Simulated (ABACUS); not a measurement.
# RuN (F-43m) in ABACUS: reference runs

How does RuN come out in PBE? The cell is run as given and disturbed.

Program: ABACUS 3.10.1. These are calculated values, not measurements. Logs are shortened: lines on timing, memory, paths and dates and some standing lists are left out, and cuts for length are marked.

**1. The crystal as given**

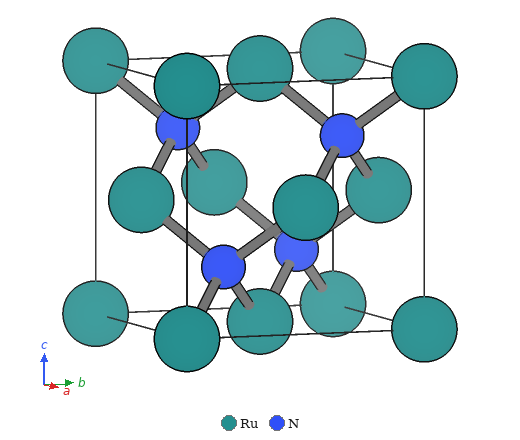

The structure, seen slightly off an axis (ruthenium teal, nitrogen blue).

The cell comes from a database or a generator and needn't be the stable form of this composition.

**2. Single point, PBE**

INPUT

```
INPUT_PARAMETERS
suffix              RuN
calculation         scf
basis_type          pw
pseudo_dir          ./
symmetry            1
dft_functional      pbe
ecutwfc             84
pseudo_rcut         10
nspin               1
nbands              15
ks_solver           dav
smearing_method     fd
smearing_sigma      0.00367493
scf_thr             1e-08
scf_nmax            100
mixing_type         broyden
mixing_beta         0.7
cal_force           1
cal_stress          1
kpar                4
```

STRU

```
ATOMIC_SPECIES
Ru 101.0700 Ru.upf
N 14.0070 N.upf

LATTICE_CONSTANT
1.8897261246

LATTICE_VECTORS
0.0000000000 2.2821370000 2.2821370000
2.2821370000 0.0000000000 2.2821370000
2.2821370000 2.2821370000 0.0000000000

ATOMIC_POSITIONS
Direct

Ru
0.0
1
0.0000000000 0.0000000000 0.0000000000 1 1 1

N
0.0
1
0.2500000000 0.2500000000 0.2500000000 1 1 1
```

KPT

```
K_POINTS
0
Gamma
10 10 10 0 0 0
```

Potentials or basis: PseudoDojo NC SR 0.4.1 PBE standard, plane waves.

Launch:

```console
> OMP_NUM_THREADS=1 mpirun -np 4 abacus > log
```

running log:

```text
ABACUS v3.10.1

               Atomic-orbital Based Ab-initio Computation at UStc

 ------------------------------------------------------------------------------------

 READING GENERAL INFORMATION
                           global_out_dir = OUT.RuN/
                           global_in_card = INPUT
                               pseudo_dir = ./
                              orbital_dir =
                                    DSIZE = 4
                                    GSIZE = 1

 READING UNITCELL INFORMATION
                                    ntype = 2
                  lattice constant (Bohr) = 1.88973
              lattice constant (Angstrom) = 1

 READING ATOM TYPE 1
                               atom label = Ru
                      L=0, number of zeta = 1
                      L=1, number of zeta = 1
                      L=2, number of zeta = 1
             number of atom for this type = 1

 READING ATOM TYPE 2
                               atom label = N
                      L=0, number of zeta = 1
                      L=1, number of zeta = 1
                      L=2, number of zeta = 1
             number of atom for this type = 1

                        TOTAL ATOM NUMBER = 2
DIRECT COORDINATES
    atom                   x                   y                   z     mag                  vx                  vy                  vz
taud_Ru1            0.0000000000        0.0000000000        0.0000000000  0.0000        0.0000000000        0.0000000000        0.0000000000
taud_N1            0.2500000000        0.2500000000        0.2500000000  0.0000        0.0000000000        0.0000000000        0.0000000000

                          Volume (Bohr^3) = 160.417
                             Volume (A^3) = 23.7714

 Lattice vectors: (Cartesian coordinate: in unit of a_0)
                   +0            +2.28214            +2.28214
             +2.28214                  +0            +2.28214
             +2.28214            +2.28214                  +0
 Reciprocal vectors: (Cartesian coordinate: in unit of 2 pi/a_0)
            -0.219093           +0.219093           +0.219093
            +0.219093           -0.219093           +0.219093
            +0.219093           +0.219093           -0.219093
 The esolver type has been set to : ksdft_pw

                PAO radial cut off (Bohr) = 10

 Read in pseudopotential file is Ru.upf
                     pseudopotential type = NC
          exchange-correlation functional = PBE
                 nonlocal core correction = 1
                        valence electrons = 16
                                     lmax = 2
                           number of zeta = 4
                     number of projectors = 6
                           L of projector = 0
                           L of projector = 0
                           L of projector = 1
                           L of projector = 1
                           L of projector = 2
                           L of projector = 2
                PAO radial cut off (Bohr) = 10

 Read in pseudopotential file is N.upf
                     pseudopotential type = NC
          exchange-correlation functional = PBE
                 nonlocal core correction = 1
                        valence electrons = 5
                                     lmax = 1
                           number of zeta = 2
                     number of projectors = 4
                           L of projector = 0
                           L of projector = 0
                           L of projector = 1
                           L of projector = 1
     initial pseudo atomic orbital number = 14

 SETUP THE ELECTRONS NUMBER
            electron number of element Ru = 16
      total electron number of element Ru = 16
             electron number of element N = 5
       total electron number of element N = 5
            AUTOSET number of electrons:  = 21
                           occupied bands = 11
                                   NBANDS = 15
                                   NLOCAL = 18

%%%%%%%%%%%%%%%%%%%%%%%%%%%%%%%%%%%%%%%%%%%%%%%%%%%%%%%%%%%%%%%%%%%%%%%%%%%%%%%%%%%%%%%%%%%%%%%%%%%%%%%%%%
 Warning: the number of valence electrons in pseudopotential > 8 for Ru: [Kr] 4d7 5s1
 Pseudopotentials with additional electrons can yield (more) accurate outcomes, but may be less efficient.
 If you're confident that your chosen pseudopotential is appropriate, you can safely ignore this warning.
%%%%%%%%%%%%%%%%%%%%%%%%%%%%%%%%%%%%%%%%%%%%%%%%%%%%%%%%%%%%%%%%%%%%%%%%%%%%%%%%%%%%%%%%%%%%%%%%%%%%%%%%%%

 SETUP THE PLANE WAVE BASIS
[... 77 lines left out ...]
(for reciprocal lattice: )
                             BRAVAIS TYPE = 2
                     BRAVAIS LATTICE NAME = 02. Cubic I (body-centered)
                                    ibrav = 2
                       right hand lattice = 1
(for k-lattice: )
                             BRAVAIS TYPE = 2
                     BRAVAIS LATTICE NAME = 02. Cubic I (body-centered)
                                    ibrav = 2
                       right hand lattice = 1
                        ROTATION MATRICES = 48
                               nkstot_ibz = 47
K-POINTS REDUCTION ACCORDING TO SYMMETRY
     IBZ    DIRECT_X    DIRECT_Y    DIRECT_Z  WEIGHT  ibz2bz
       1  0.00000000  0.00000000  0.00000000  0.0010       0
       2  0.10000000  0.10000000  0.10000000  0.0080       1
       3  0.20000000  0.20000000  0.20000000  0.0080       2
       4  0.30000000  0.30000000  0.30000000  0.0080       3
       5  0.40000000  0.40000000  0.40000000  0.0080       4
       6  0.50000000  0.50000000  0.50000000  0.0040       5
[... 22 lines left out ...]
      29  0.50000000  0.50000000  0.10000000  0.0240      45
      30 -0.20000000  0.40000000  0.40000000  0.0120      46
[... 17 further k points ...]

                               nkstot now = 47
[... K-POINTS DIRECT COORDINATES: 47 rows ...]

           k-point number in this process = 12
       minimum distributed K point number = 11
[... stars of the k points ...]

[... K-POINTS CARTESIAN COORDINATES: 12 rows ...]

[... K-POINTS DIRECT COORDINATES: 12 rows ...]

 SETUP PLANE WAVES FOR WAVE FUNCTIONS
     energy cutoff for wavefunc (unit:Ry) = 84
              fft grid for wave functions = [ 36, 36, 36 ]
                    number of plane waves = 2637
                         number of sticks = 253

 PARALLEL PW FOR WAVE FUNCTIONS
     PROC   COLUMNS(POT)             PW
        1            253           2637
 --------------- sum -------------------
        1            253           2637

 SETUP NONLOCAL PSEUDOPOTENTIALS IN PLANE WAVE BASIS
 Ru non-local projectors:
 projector 1 L=0
 projector 2 L=0
 projector 3 L=1
 projector 4 L=1
 projector 5 L=2
 projector 6 L=2
 N non-local projectors:
 projector 1 L=0
 projector 2 L=0
 projector 3 L=1
 projector 4 L=1
      TOTAL NUMBER OF NONLOCAL PROJECTORS = 26

 Init Non-Local PseudoPotential table :
 Init Non-Local-Pseudopotential done.

                                     npwx = 2085

 Make real space PAO into reciprocal space.
       max mesh points in Pseudopotential = 1001
     dq(describe PAO in reciprocal space) = 0.01
                                    max q = 1104

 number of pseudo atomic orbitals for Ru is 4
WARNING: norm of atomic wavefunction # 3 of atomic type Ru is 0.999995, renormalized
WARNING: norm of atomic wavefunction # 4 of atomic type Ru is 0.999648, renormalized

 number of pseudo atomic orbitals for N is 2
WARNING: norm of atomic wavefunction # 2 of atomic type N is 0.999999, renormalized

 -------------------------------------------
 SELF-CONSISTENT
 -------------------------------------------
                                 init_chg = atomic

 PW ALGORITHM --------------- ION=   1  ELEC=   1--------------------------------

 Density error is 0.825435919084
                          Error Threshold = 0.01
----------------------------------------------------------
     Energy           Rydberg                 eV
----------------------------------------------------------
 E_KohnSham     -222.4304559621      -3026.3216098226
 E_Harris       -226.8417859706      -3086.3408336961
 E_Fermi        1.2380844459         16.8450030691
----------------------------------------------------------
[... 87 lines left out ...]
 Density error is 1.03716750222e-09
                          Error Threshold = 5.85788045625e-11
----------------------------------------------------------
     Energy           Rydberg                 eV
----------------------------------------------------------
 E_KohnSham     -222.8727093940      -3032.3387764563
 E_KS(sigma->0) -222.8722257285      -3032.3321958502
 E_Harris       -222.8724601765      -3032.3353856789
 E_band         -10.2724395064       -139.7637096471
 E_one_elec     -61.3709340130       -834.9943941592
 E_Hartree      42.8958585004        583.6280962073
 E_xc           -40.1510340891       -546.2828442036
 E_Ewald        -164.2456324614      -2234.6764730885
 E_entropy(-TS) -0.0009673309        -0.0131612123
 E_descf        0.0000000000         0.0000000000
 E_exx          0.0000000000         0.0000000000
 E_Fermi        1.1952247792         16.2618673877
----------------------------------------------------------

 charge density convergence is achieved
 final etot is -3032.3387765 eV
 EFERMI = 16.261867388 eV

 STATE ENERGY(eV) AND OCCUPATIONS    NSPIN == 1
 1/12 kpoint (Cartesian) = 0.0000 0.0000 0.0000 (2085 pws)
       1       -56.9075     0.00200000
       2       -26.8670     0.00200000
       3       -26.8670     0.00200000
       4       -26.8670     0.00200000
       5      -0.413625     0.00200000
       6        9.36306     0.00200000
       7        9.36306     0.00200000
       8        9.36306     0.00200000
       9        14.6816     0.00200000
      10        14.6816     0.00200000
      11        17.5947    5.29843e-15
      12        20.6308    2.25185e-41
      13        20.6308    2.25185e-41
      14        20.6308    2.25185e-41
      15        31.0820        0.00000
[... 71 lines left out ...]
       2       -27.0748     0.00800000
       3       -26.8978     0.00800000
       4       -26.8978     0.00800000
       5       0.515246     0.00800000
       6        9.97228     0.00800000
       7        10.0153     0.00800000
       8        10.0153     0.00800000
       9        15.1722     0.00800000
      10        15.1722     0.00800000
      11        15.5637     0.00799999
      12        18.8802    1.44721e-25
      13        18.8802    1.44721e-25
      14        22.7420    4.14198e-59
      15        25.1915    2.19557e-80

[... levels at 6 further k points ...]

------------------------------------------------------------------------------------------
 TOTAL-FORCE (eV/Angstrom)
------------------------------------------------------------------------------------------
                       Ru1         0.0000000000         0.0000000000         0.0000000000
                        N1         0.0000000000         0.0000000000         0.0000000000
------------------------------------------------------------------------------------------

----------------------------------------------------------------
 TOTAL-STRESS (KBAR)
----------------------------------------------------------------
       -21.9433179706        -0.0000000000        -0.0000000000
        -0.0000000000       -21.9433179706         0.0000000000
        -0.0000000000         0.0000000000       -21.9433179706
----------------------------------------------------------------
 TOTAL-PRESSURE: -21.943318 KBAR

 --------------------------------------------
 !FINAL_ETOT_IS -3032.3387764563008204 eV
 --------------------------------------------
```

Run time: 17 s. Hardware: 4 MPI ranks of AMD EPYC 7R43 (Zen 3), shared host; peak memory 0.28 GiB.

Results:

```yaml
Free_energy: -3032.3388 eV
Pressure: -2.2 GPa
Band_gap_on_the_k_mesh: none (metal or under the smearing width)
```

(Part 1 of 2 ends here.)
